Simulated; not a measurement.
System: Ga₂Cu, space group P4/mmm (No. 123).

The given structure:
```yaml
crystal:
  lattice:
    - [2.80406, 0.00000, 0.00000]
    - [0.00000, 2.80406, 0.00000]
    - [0.00000, 0.00000, 5.74257]
  atoms:
    - { symbol: Ga, position: [0.50000, 0.50000, 0.28327] }
    - { symbol: Ga, position: [0.50000, 0.50000, 0.71673] }
    - { symbol: Cu, position: [0.00000, 0.00000, 0.00000] }
```

Calculation: energy, stress and cell of a relaxed crystal along a series of strains, atoms and what the cell freedom names relaxed within the symmetry; stress is positive in compression; plane waves with PAW datasets, Γ-centred k mesh; energies extrapolated to zero smearing. Level: PBEsol, no spin polarisation.

```
       setting                              value
   wave cutoff                             420 eV
        k mesh                            16×16×8
   occupations                           Gaussian
smearing width                             0.1 eV
   strain kind                   uniaxial along c
  cell freedom  lengths a and b free, angles held
```

What does the calculation give for the energy change, stress zz, volume change and c/a against strain? The strain takes the values −4.5, −3.0, −1.5, 0.0, 1.5, 3.0, 4.5 %.

The energy rises on both sides of the starting structure, which is therefore the lowest of these points. The energy change is 16.16 meV/atom at strain −4.5 % and 13.55 meV/atom at 4.5 %; the lowest computed point is at strain 0.0 % (0.00 meV/atom), in a single well. The stress zz falls from 7.26 GPa at strain −4.5 % to −6.58 GPa at 4.5 %, and changes sign near 0.0 %. The volume change rises from −1.30 % at strain −4.5 % to 1.79 % at 4.5 %. The c/a rises from 1.9238 at strain −4.5 % to 2.1684 at 4.5 %.

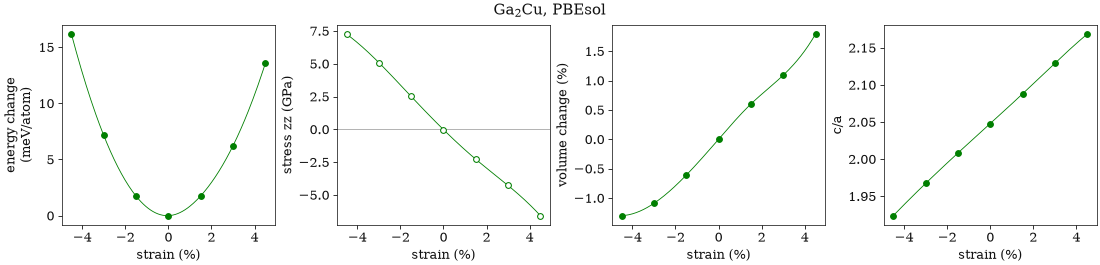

Wall-clock times with 3 atoms in the input: PBEsol single point, 11 s; PBEsol cell relaxation (6 runs), 1.8 to 1.9 min each. They ran on one thread (processor not recorded). This isn't a like-for-like benchmark. The program was a development build.
